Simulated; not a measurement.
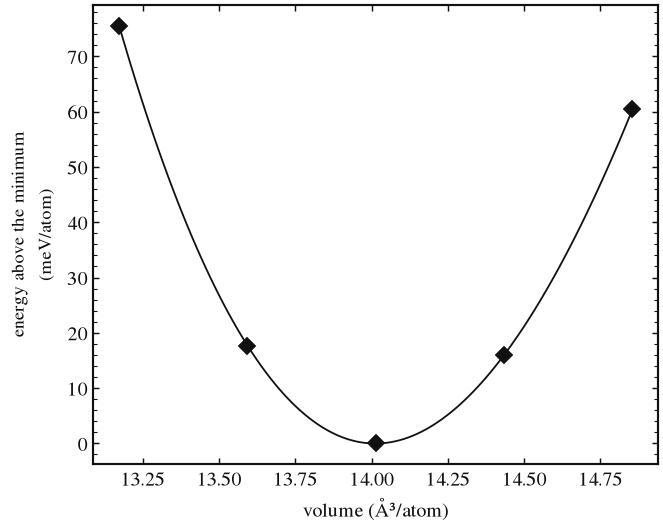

The picture above shows the energy above the minimum against volume for Os, space group P6_3/mmc (No. 194).

The given structure:
```
CELL_PARAMETERS angstrom
2.73631 0.00000 0.00000
-1.36815 2.36971 0.00000
0.00000 0.00000 4.32243
ATOMIC_POSITIONS crystal
Os 0.33333 0.66667 0.25000
Os 0.66667 0.33333 0.75000
```

Computed with an electronic-structure code: third-order Birch-Murnaghan fit to density functional energies at scaled volumes of the given relaxed cell, shape and atoms relaxed at each volume (as far as symmetry leaves them free); energies count from the fitted minimum; plane waves with PAW datasets, Γ-centred k mesh. Level: r2SCAN, no spin polarisation.

- wave cutoff: 500 eV
- k mesh: 18×18×10
- occupations: Gaussian
- smearing width: 0.1 eV

From this curve and the settings, what does the calculation give for the pressure at the same points?

The pressure falls from 30.62 GPa at volume 13.173 Å³/atom to −21.67 GPa at 14.855 Å³/atom, and changes sign near 14.01 Å³/atom.

| volume (Å³/atom) | pressure (GPa) |
| --- | --- |
| 13.173 | 30.62 |
| 13.593 | 13.99 |
| 14.014 | −0.01 |
| 14.434 | −11.78 |
| 14.855 | −21.67 |

Wall times with 2 atoms in the input, where recorded: r2SCAN fixed-volume relaxation (4 runs), 39 to 47 s each; r2SCAN cell relaxation, 48 s. They ran on one thread of Arm Neoverse V2. Each time covers all that its run computed. The hosts were shared with other jobs. The program was a development build.
